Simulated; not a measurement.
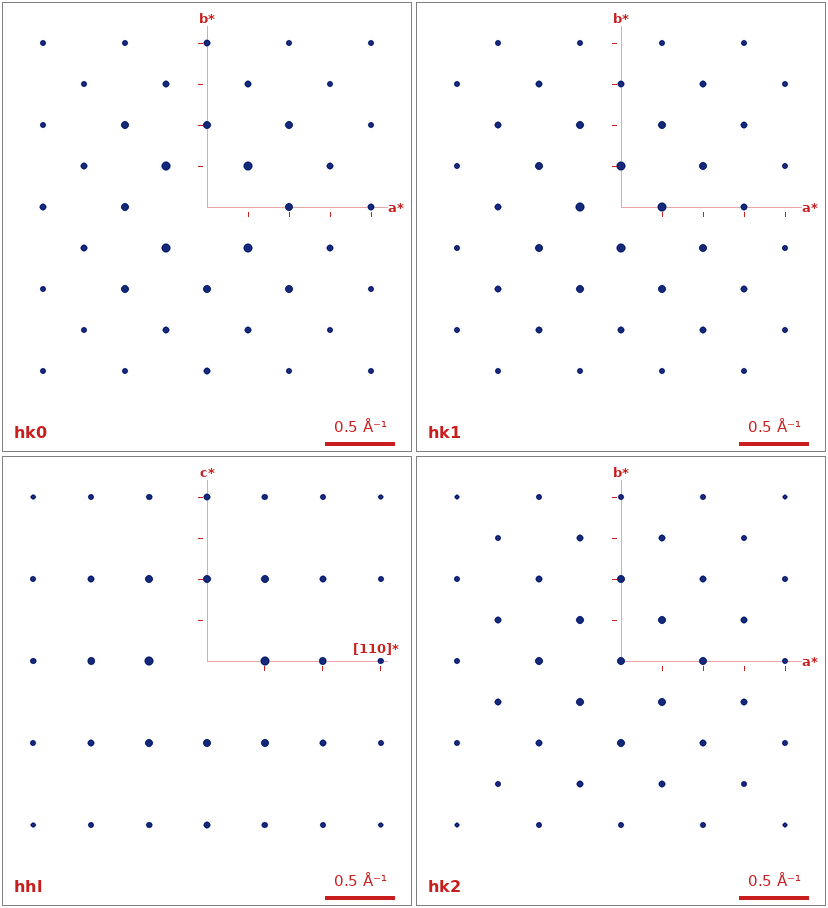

Simulated precession-type sections (X-rays; kinematic intensities, B = 0.5 Å²). The ticks mark integer indices of the conventional cell.

The compound is Ta. Structure: the end point of a relaxation with the program, DFT, PBE, plane waves (420 eV) with PAW, scalar-relativistic.

**Read the reciprocal cell and give the direct cell.**

a* = 0.301, b* = 0.301, c* = 0.301 Å⁻¹; the cell is cubic with a = 3.32 Å.

**List the systematic absences.**

Reflections are present only under these conditions. hkl: h + k + l = 2n; hk0: h + k = 2n; hhl: l = 2n; h00: h = 2n. The lattice is body-centred (I).

**Which space groups fit?**

The intensities have Laue symmetry m-3m (the hk0 layer shows 4mm, hk1 shows 4mm). With these conditions the candidates are I432 (No. 211), I-43m (No. 217), Im-3m (No. 229). Diffraction geometry alone does not choose among them; the structure has Im-3m.

Timing: the PBE relaxation behind this took 5.7 s (wall time) on one thread (processor not recorded). The program was a development build.
